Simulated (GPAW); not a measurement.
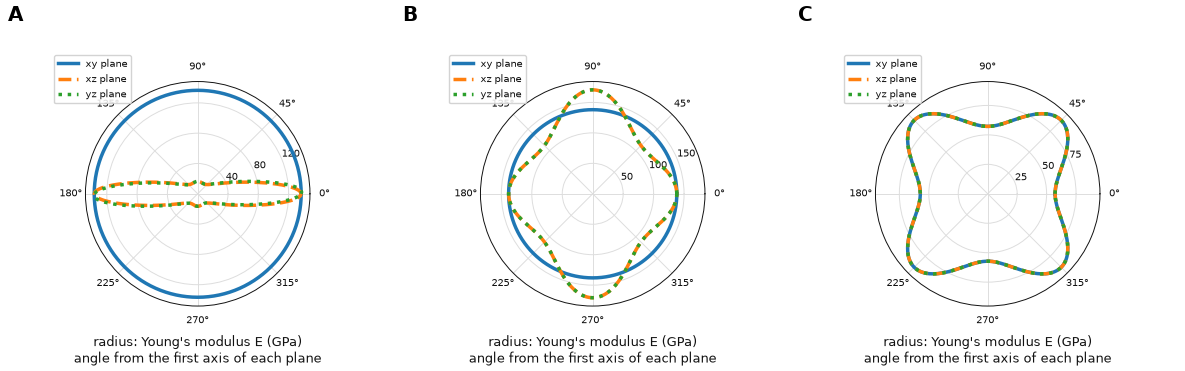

Each panel shows the Young's modulus as a function of direction in the xy, xz and yz planes for one of these solids: GaP, P6_3mc (No. 186), 20.6 Å³/atom; HfS₂, P-3m1 (No. 164), 22.2 Å³/atom; InP, F-43m (No. 216), 25.3 Å³/atom.

Method: PAW DFT in plane waves, on a grid or in atomic orbitals, no spin polarisation; elastic constants in Voigt order on the axes of the given cell (GPAW 26.7.0). Level: WC.

Q: Which panel belongs to which solid?

A: A is HfS₂ (E along x, y, z: 137, 137, 16.5 GPa); B is GaP (E along x, y, z: 138, 138, 171 GPa); C is InP (E along x, y, z: 57.2, 57.2, 57.2 GPa).

Cost: 3 timed runs behind this (WC elastic-constant; inputs of 2 to 4 atoms) took 4.7 to 13 min of wall time each, on one thread of Arm Neoverse V1 or Arm Neoverse V2. The hosts were shared with other jobs.
